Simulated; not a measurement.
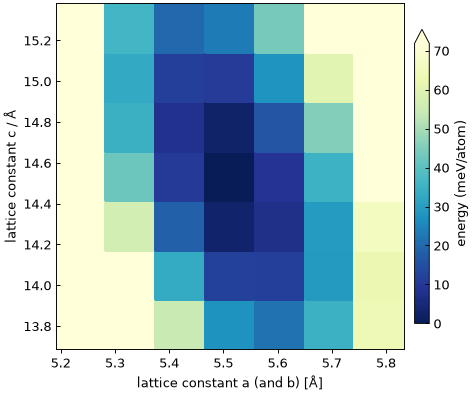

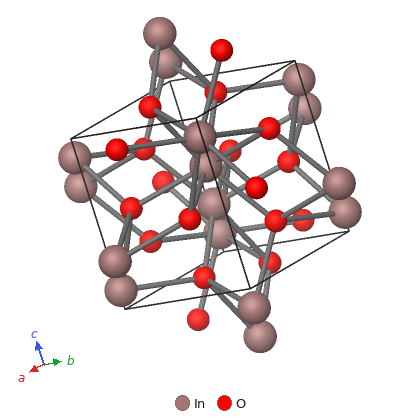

Energy landscape of In2O3 (R-3c, No. 167; 10 atoms in the cell). 
- The energy is mapped over the lattice constants a and c of the conventional cell.
- Coordinates scanned: (1) lattice constant a (and b); (2) lattice constant c.
- Nothing is relaxed (fractional coordinates fixed).
- The grid has 7 × 7 points.
- All energies are given in meV/atom relative to the lowest grid point.
- All numbers below come from DFT PBEsol, scalar-relativistic, plane waves, PAW. Settings: cutoff 520 eV, k-mesh 6×6×6, gaussian smearing 0.05 eV, no spin polarisation.

The picture shows one coloured cell a grid point, one colour for all values above the top of the scale. The second picture is the structure at the lowest point

Where are the wells?

Answer. The lowest grid point is at lattice constant a (and b) = 5.512 Å, lattice constant c = 14.534 Å. No other kind of well shows on this grid. The highest grid point, lattice constant a (and b) = 5.236 Å, lattice constant c = 13.807 Å, lies 186 meV/atom above the lowest. Round the minimum the valley is somewhat tilted: raising lattice constant a (and b) shifts the best value of lattice constant c downwards (coupling k₁₂/√(k₁₁k₂₂) about 0.5).

The values on the grid:

```csv
"lattice constant c ↓, lattice constant a (and b) →",5.236,5.328,5.420,5.512,5.604,5.696,5.788
15.260,75,36,20,23,44,79,128
15.018,77,33,11,11,28,60,107
14.776,85,34,8,3,16,45,89
14.534,100,42,10,0,9,35,75
14.291,121,57,18,3,7,29,66
14.049,150,78,33,12,11,29,62
13.807,186,106,54,27,22,35,64
```

Each point was launched as `dft run input.yaml --threads 2 --pin off --max-ram 4096MiB --backend cpu --events-out ev --progress --plain --runs-dir out`. The whole map (49 points run) took 4.8 min on 2 threads of Intel(R) Xeon(R) Platinum 8375C CPU @ 2.90GHz (Ice Lake) (shared host).
